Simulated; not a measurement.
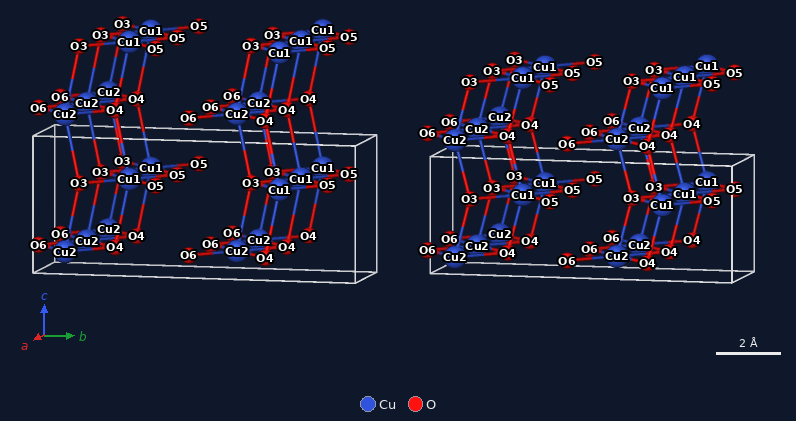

Two geometries of solid CuO₂ (set up in Cmcm), drawn at one scale. One is the start of a relaxation, the other its converged end. The picture is a ball-and-stick view of the conventional cell (2 times the calculation's cell), repeated 2 × 1 × 2 with one cell outlined, seen slightly off an axis. Lengths and directions refer to the drawn axes.

These are results of Kohn-Sham DFT of a periodic cell, LDA, built-in PAW, not measurements. Settings: plane-wave cutoff 420 eV; k-point mesh 10 × 10 × 6; occupations fermi-dirac; smearing width 0.05 eV; no spin polarisation; cell and atoms relaxed; force threshold 0.01 eV/Å; at most 40 steps.

> Which geometry has the lower energy?

The right one is the relaxed one. The run lets cell and atoms move. The largest moves relative to the cell, 0.23 Å, are those of O5 and O6. O5 goes along +b. By element the largest moves are O 0.23 Å, Cu 0.11 Å. The drawn cell changes as follows: a 2.825 → 2.914 Å (+3.1 %), b 10.421 → 9.760 Å (−6.3 %), c 4.343 → 3.699 Å (−14.8 %); the volume changes by −17.7 %. Near-neighbour distances that change, for instance: Cu1–O4 2.219 → 1.912 Å, Cu1–O3 1.899 → 1.983 Å, Cu1–O5 1.858 → 1.920 Å. Bond angles that change, for instance: O4–Cu1–O4 156.3° → 150.6°, Cu2–O3–Cu2 156.3° → 150.6°, O3–Cu1–O4 82.1° → 80.1°. The space group stays Cmcm (No. 63). Over 16 accepted moves (21 points after the start) the energy falls by 79.1 meV per atom. Largest force component: 0.79 eV/Å at the start, 0.00018 eV/Å at the end. Pressure: −14.86 GPa at the start and 0.00 GPa at the end. The line search rejected the trial steps at points 8, 11 of the run, counted from 0. The SCF was repeated 3 times at an unchanged geometry on a basis and grid sized afresh for the cell, which shifted the energy by 4.4 meV per atom at most.

Time and hardware: a run of the LDA cell relaxation behind this (6 atoms in its input) needed 3.8 min (wall time) on 2 threads of Arm Neoverse V1, with a peak memory of 0.52 GiB. Launch command: `dft run input.yaml --threads 2 --pin off --max-ram 5632MiB --backend cpu --events-out ev --progress --plain --runs-dir out`. The host was shared, so the time is rough. The program was a development build.
